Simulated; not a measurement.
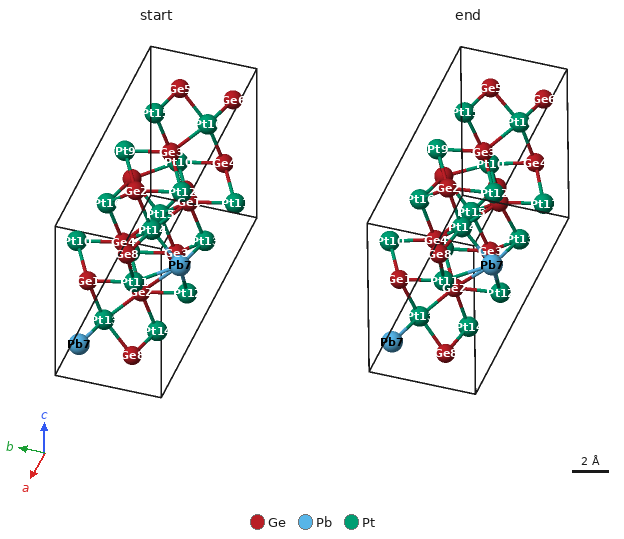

The structure of crystalline Ge₇Pt₈Pb (set up in Cm) before (left) and after (right) a relaxation, at one scale.

Style: ball-and-stick. Shown: the conventional cell (2 times the calculation's cell), from a free direction. Lengths and directions refer to the drawn axes.

Case: 1 of 8 Ge sites taken by Pb, cell and atoms relaxed.

Level of theory: DFT PBE, scalar-relativistic, plane waves, PAW.

The input:
```yaml
crystal:
  lattice:
    - [-6.0744702387, 3.7750542433, 0.0]
    - [6.0744702387, 3.7750542433, 0.0]
    - [0.0, -3.7750542433, -6.1307993176]
  atoms:
    - { symbol: Ge, position: [0.6710954573, 0.4861898112, 0.4072852686] }
    - { symbol: Ge, position: [0.1710954573, 0.9861898112, 0.4072852686] }
    - { symbol: Ge, position: [0.8289045427, 0.0138101888, 0.5927147314] }
    - { symbol: Ge, position: [0.3289045427, 0.5138101888, 0.5927147314] }
    - { symbol: Ge, position: [0.7361898112, 0.4210954573, 0.9072852686] }
    - { symbol: Ge, position: [0.2361898112, 0.9210954573, 0.9072852686] }
    - { symbol: Pb, position: [0.7638101888, 0.0789045427, 0.0927147314] }
    - { symbol: Ge, position: [0.2638101888, 0.5789045427, 0.0927147314] }
    - { symbol: Pt, position: [0.2845483605, 0.2781636221, 0.8127119826] }
    - { symbol: Pt, position: [0.7845483605, 0.7781636221, 0.8127119826] }
    - { symbol: Pt, position: [0.2154516395, 0.2218363779, 0.1872880174] }
    - { symbol: Pt, position: [0.7154516395, 0.7218363779, 0.1872880174] }
    - { symbol: Pt, position: [0.5281636221, 0.0345483605, 0.3127119826] }
    - { symbol: Pt, position: [0.0281636221, 0.5345483605, 0.3127119826] }
    - { symbol: Pt, position: [0.9718363779, 0.4654516395, 0.6872880174] }
    - { symbol: Pt, position: [0.4718363779, 0.9654516395, 0.6872880174] }
basis:
  ecutwfc: 420
kpoints:
  mp_grid: { grid: [6, 6, 6] }
hamiltonian:
  xc: pbe
scf:
  occupations: { method: gaussian, width: 0.1 }
output:
  forces: true
  stress: true
  eigenvalues: true
relax:
  adjacent_minimum: "off"
  f_tol: 0.015
  max_steps: 60
  cell: { stress_tol: 0.15 }
```

Command:
```bash
dft run input.yaml --threads 2 --pin off --max-ram 5120MiB --backend cpu --events-out ev --progress --plain --runs-dir out
```

What changed between the two?

Answer. The run was cut off at its time limit before it had confirmed the relaxation, so the last structure need not be the relaxed one. After 2 geometry steps the energy has fallen by 0.845 eV per cell of the calculation. The largest force component goes from 1.5 to 0.23 eV/Å. The pressure goes from −0.38 to −0.02 GPa. The atom that moves furthest relative to the cell is Pt10 (0.20 Å roughly along −c). By element the largest moves are Pt 0.20 Å, Ge 0.13 Å, Pb 0.05 Å. The drawn cell changes as follows: a 12.149 → 11.894 Å (−2.1 %), b 7.550 → 7.566 Å (+0.2 %), c 8.631 → 8.647 Å (+0.2 %), β 134.7° → 133.8°; the volume changes by −0.1 %. Near-neighbour distances that change, for instance: Pb7–Pt13 2.595 → 2.765 Å, Pb7–Pt10 2.600 → 2.762 Å, Ge1–Pt10 2.712 → 2.554 Å, Ge2–Pb7 3.598 → 3.450 Å. Bond angles that change, for instance: Pt13–Ge1–Pt14 87.8° → 97.6°, Pt11–Ge2–Pt12 93.3° → 102.1°, Ge3–Pt10–Ge5 157.4° → 166.0°. The space group stays Cm (No. 8).

Run time: the PBE cell relaxation behind this (16 atoms in its input) was stopped at its time limit after 4.5 min of wall time on 2 threads of Intel Xeon 6975P-C (Granite Rapids), with a peak memory of 2.2 GiB. The host was shared, so the time is rough. The program was a development build.
